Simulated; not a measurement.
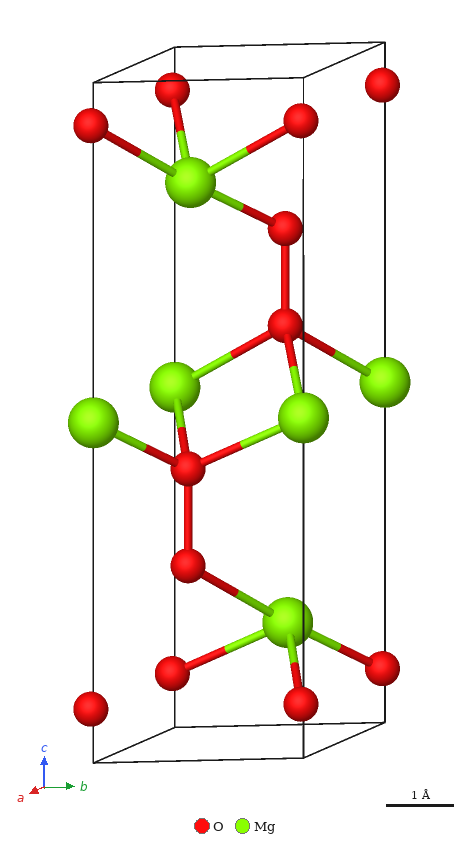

A ball-and-stick picture of a crystal structure, seen slightly off an axis. The wireframe shows the drawn cell (a repeat of the simulation cell).

MgO2, a = 3.21 Å, b = 3.21 Å, c = 10.48 Å, α = 90.00°, β = 90.00°, γ = 120.00°.

Run with DFT r2SCAN, scalar-relativistic, plane waves, PAW and these settings: wavefunction cutoff 500 eV, k-points about 0.19 Å⁻¹ apart, Gaussian smearing of 0.05 eV, no spin polarisation.

> What does the calculation say: metal or gapped?

A semiconductor at this level, with a gap of 2.94 eV on the k-mesh (the true edges may lie between mesh points, so the gap can be somewhat smaller).

> What is the computed pressure?

The computed pressure is -4.3 GPa (stretched: it would shrink). The stress isn't hydrostatic: its largest component is 6.0 GPa in size.

The initial geometry was a structure listed in the Materials Project. The cell was then strained or its atoms displaced on purpose. It was the input of a calculation with the program.

At this level of theory the cell isn't at rest (stretched, at -4 GPa and force components up to 0.8 eV/Å), so its distances can differ from those at equilibrium, the more so the softer the solid.

The r2SCAN single point behind this (3 atoms in its input) took 43 s of wall time on one thread of Intel Xeon 6975P-C (Granite Rapids), with a peak memory of 0.91 GiB. Launch command: `dft run input.yaml --threads 1 --pin off --max-ram 2560MiB --backend cpu --events-out ev --progress --plain --runs-dir out`. The host was shared, and the program was a development build.
